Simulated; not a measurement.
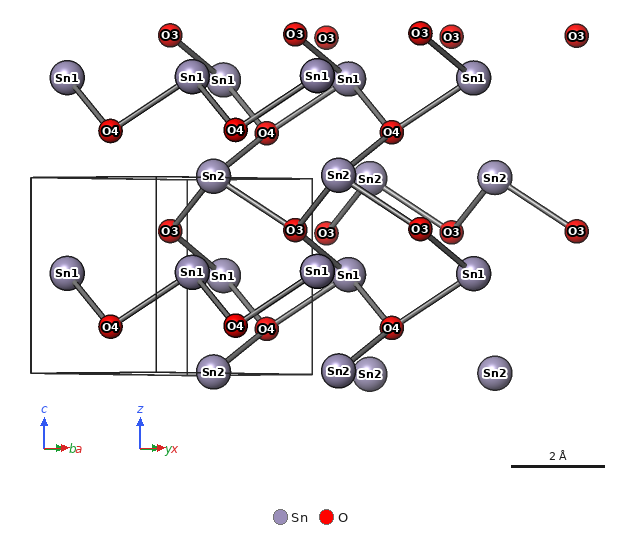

A scan of solid SnO (Pmn2_1): Sn1 (one in each cell of 4 atoms) is moved over the plane of the Cartesian directions [1 1 0] and z, all else fixed. The picture shows the reference cell. A ball-and-stick model of the cell of the calculation, repeated 2 × 2 × 2 with one cell outlined, seen nearly along the normal of the scanned plane.

These are results of an electronic-structure code, DFT PBEsol, scalar-relativistic, plane waves, PAW, not measurements. Set-up: plane-wave cutoff 420 eV; k-point mesh 8 × 6 × 6; occupations gaussian; smearing width 0.05 eV; no spin polarisation. Energies (free energies at the smearing named) are counted from the cell as listed in its source, which wasn't relaxed.

Input
```yaml
crystal:
  lattice:
    - [3.355005, 0.0, 0.0]
    - [0.0, 5.674104, 0.0]
    - [0.0, 0.0, 4.22197]
  atoms:
    - { symbol: Sn, position: [0.0, 0.231909, 0.513144] }
    - { symbol: Sn, position: [0.5, 0.768091, 0.013144] }
    - { symbol: O, position: [0.0, 0.89125, 0.736857] }
    - { symbol: O, position: [0.5, 0.10875, 0.236857] }
basis:
  ecutwfc: 420
kpoints:
  mp_grid: { grid: [8, 6, 6] }
hamiltonian:
  xc: pbesol
scf:
  occupations: { method: gaussian, width: 0.05 }
output:
  forces: true
  stress: true
  eigenvalues: true
```

Launched with:
```bash
dft run input.yaml --threads 1 --pin off --max-ram 2560MiB --backend cpu --events-out ev --progress --plain --runs-dir out
```

Predict the energy profile on a grid with rows −0.450, −0.225, 0.000, 0.225, 0.450 and columns −0.450, −0.225, 0.000, 0.225, 0.450 (displacement along [1 1 0] (Å); displacement along z (Å)).

Answer. Rows: displacement along [1 1 0] (Å); columns: displacement along z (Å); values in eV/cell.

```csv
,−0.450,−0.225,0.000,0.225,0.450
−0.450,4.30,2.18,1.21,1.27,2.03
−0.225,1.56,0.59,0.21,0.38,0.92
0.000,0.71,0.16,0.00,0.19,0.60
0.225,0.72,0.32,0.23,0.42,0.76
0.450,1.05,0.70,0.66,0.85,1.16
```

In pairs of (displacement along [1 1 0] (Å); displacement along z (Å)): the lowest computed point lies at (0.000, 0.000) (0.00 eV/cell), the highest at (−0.450, −0.450) (4.30 eV/cell). The valley is tilted: raising the displacement along [1 1 0] is made harder by raising the displacement along z. Over the ranges scanned the energy rises more along the first axis, the displacement along [1 1 0].

Limits of the set-up: without a dispersion correction the spacing of layers or molecules that only dispersion holds together is unreliable.

Run times: 24 of the runs behind this (PBEsol single point; inputs of 4 atoms) needed 9.8 to 20 s of wall time each (median 15 s), on one thread of Intel Xeon Platinum 8488C (Sapphire Rapids). The hosts were shared with other jobs. The program was a development build.
